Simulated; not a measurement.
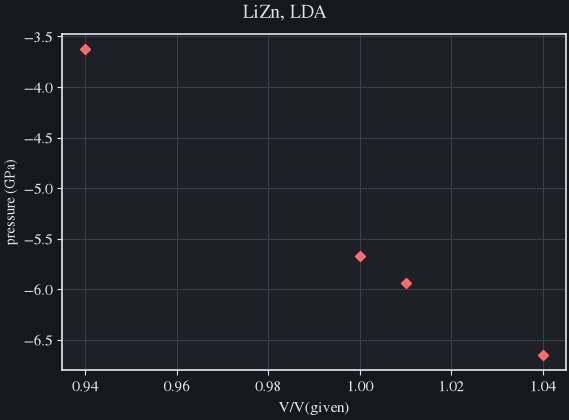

The plot gives the computed pressure against V/V(given) for LiZn, space group Fd-3m (No. 227).

Cell as given: a = 4.400 Å, b = 4.400 Å, c = 4.400 Å, α = 60.00°, β = 60.00°, γ = 60.00°; 4 atoms.

Computed with an electronic-structure code: periodic Kohn-Sham DFT of a crystal at fixed atoms, scaled to the stated factor times the given cell; pressure positive in compression. Level: LDA.

- method: all-electron PAW
- relativity: scalar
- k mesh: 9×9×9
- occupations: Fermi–Dirac
- smearing width: 0.08 eV
- nucleus: Gaussian

V(given) is 15.05 Å³/atom.

The point at V/V(given) 0.98 is left out of the plot. What does the calculation give there?

| V/V(given) | pressure (GPa) |
| --- | --- |
| 0.98 | −5.075 |

Note: the volumes run don't bracket the minimum of the energy, so any equilibrium value is extrapolated.

Run times: 5 timed runs behind this (inputs of 4 atoms) needed 8.1 to 16 s of wall time each (median 10 s), on one thread of Intel Xeon Platinum 8259CL (Skylake/Cascade Lake). The hosts were shared with other jobs. The program was a development build.
